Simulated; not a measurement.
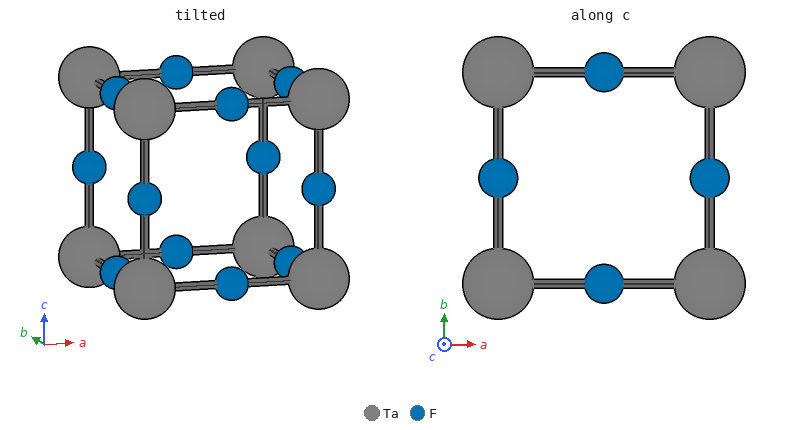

A ball-and-stick rendering, viewed slightly off an axis and along the c axis. Lines trace the edges of the conventional unit cell. Cell: a = 3.86 Å, b = 3.86 Å, c = 3.86 Å, α = 90.00°, β = 90.00°, γ = 90.00°.

Shown is a structure as deposited in the Crystallography Open Database, scaled to 97.0 % of the listed volume, as it stood before any relaxation. An electronic-structure calculation with the program was run on it.

> Describe the crystal.

Chemical formula TaF3. Space group Pm-3m (No. 221), lattice primitive cubic. The arrangement is known as ReO₃ type. Content of the cell: 1 Ta, 3 F (Z = 1). Ta is coordinated by six F in an octahedral arrangement at about 1.9 Å. The F atoms are each bonded to two Ta in a linear arrangement at about 1.9 Å. The bonds build a three-dimensional framework.

The numbers come from DFT, PAW plane waves, PBE, spin-orbit, using 420 eV cutoff, k-grid 9×9×9, Fermi-Dirac smearing of 0.1 eV, no moments seeded, so the run stays non-magnetic, spinor wavefunctions.

> Classify it as metallic or gapped, with the value.

No gap: in this calculation bands cross the Fermi level.

> What are the atomic charges by Bader's partition?

Ta +2.27 e; F -0.76 e.

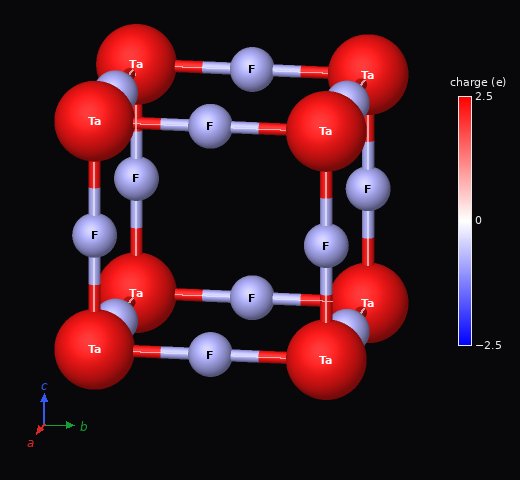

The atoms coloured by those charges. The run's cell of 4 atoms is drawn.

> Is the structure in equilibrium?

No. All forces vanish to within 0.01 eV/Å. The pressure is 32.7 GPa, so the cell would expand.

The run behind this (4 atoms in its input) took 30 s of wall time on 2 threads (processor not recorded). The program was a development build.
